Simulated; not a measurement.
Input

```
crystal:
  lattice:
    - [3.3179375931, 0.0, 0.0]
    - [-1.6589687966, 2.8734182438, 0.0]
    - [0.0, 0.0, 16.65814242]
  atoms:
    - { symbol: W, position: [0.0, 0.0, 0.0] }
    - { symbol: Se, position: [0.3333333333, 0.6666666667, 0.09978652] }
    - { symbol: Se, position: [0.3333333333, 0.6666666667, 0.90021348] }
basis:
  ecutwfc: 500
kpoints:
  mp_grid: { grid: [12, 12, 2] }
hamiltonian:
  xc: r2scan
scf:
  occupations: { method: gaussian, width: 0.05 }
output:
  forces: true
  stress: true
  eigenvalues: true
  write_density: true
  write_potential: true
  elf: true
  volumetric_format: npy
```

Run with:

```sh
dft run input.yaml --threads 1 --pin off --max-ram 2560MiB --backend cpu --events-out ev --progress --plain --runs-dir out
```

Below, planes, directions and counts refer to the conventional cell (a = 3.32 Å, b = 3.32 Å, c = 16.66 Å, α = 90.00°, β = 90.00°, γ = 120.00°).

Space group P-6m2; a cell that goes back to a database of computed crystals (as listed there, or changed since), not necessarily the ambient phase.

The calculation used an electronic-structure code, DFT r2SCAN, scalar-relativistic, plane waves, PAW.

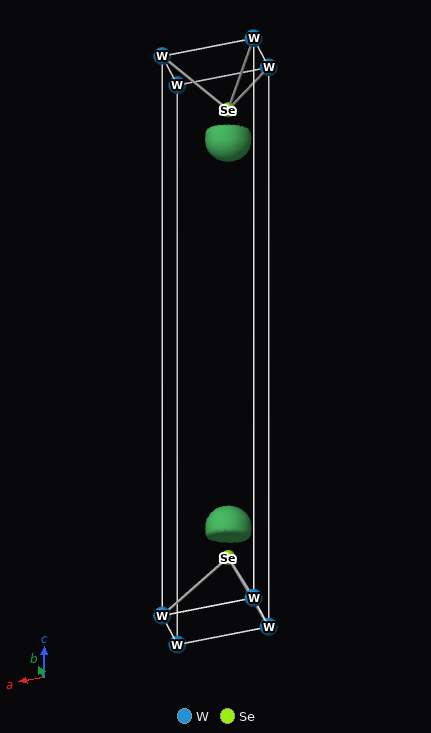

WSe2. Isosurface of the electron localisation function at 0.85 (green), seen at an oblique angle. Core shells and regions of very low density are left out. Sticks mark near contacts.

Core electrons are frozen (PAW), and the valence fields are smoothed inside the atomic spheres.

Q: Describe the localisation domains.

A: The surface consists of two lobes on Se, pointing away from the bonds (lone pairs), counted in one cell of 3 atoms. Regions shared between cells count once. Profiles from the grid: W–Se (2.54 Å): the ELF is about 0.55 at the midpoint.

Q: Metal or insulator at this level of theory?

A: It is gapped, with a Kohn–Sham gap of 1.6 eV on the k-point mesh, an upper bound to the gap of this method.

Run time: a run of the r2SCAN single point behind this (3 atoms in its input) needed 65 s on one thread of Intel Xeon at 2.5 GHz (Skylake/Cascade Lake), with a peak memory of 0.74 GiB. The host was shared, so the time is rough. The program was a development build.
